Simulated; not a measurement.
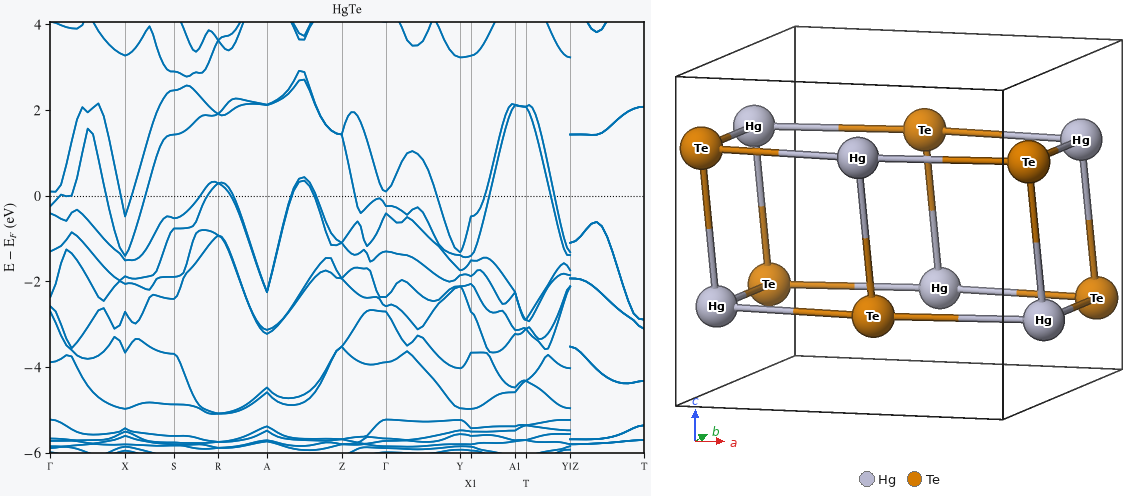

Band structure, beside the structure. Energies are counted from the Fermi level.

The material is HgTe, space group Cmcm, 4 atoms in the primitive cell; a = 4.58 Å, b = 4.58 Å, c = 5.80 Å, α = 90.00°, β = 90.00°, γ = 98.40°.

PBEsol, built-in PAW, spin-orbit coupling, no magnetisation, 6×6×5 k mesh, 420 eV cutoff, Fermi-Dirac smearing of 0.05 eV.

Does this material conduct, going by its bands?

Answer. A metal: bands cross the Fermi level along this path.

Which levels at T lie nearest to the Fermi level?

Answer. At T the nearest levels lie 2.90 eV below and 2.08 eV above the Fermi level.

The PAW data sets were made with another functional. The cell is at −4 GPa in this functional. The usual form of HgTe is zincblende. Bands are joined in order of energy, so crossings between the computed points show as kinks or gaps. In reduced coordinates of the cell that was run, X is (0.436, 0.436, 0), S is (0, 0.5, 0), R is (0, 0.5, 0.5), A is (0.436, 0.436, 0.5), Z is (0, 0, 0.5), Y is (−0.5, 0.5, 0), X1 is (−0.436, 0.564, 0), A1 is (−0.436, 0.564, 0.5) and T is (−0.5, 0.5, 0.5).

Time and hardware: the PBEsol band structure with spin-orbit coupling behind this (4 atoms in its input) needed 72 s (wall time) on 2 threads of Intel Xeon 6975P-C (Granite Rapids), with a peak memory of 1.7 GiB. The host was shared with other jobs. The program was a development build.
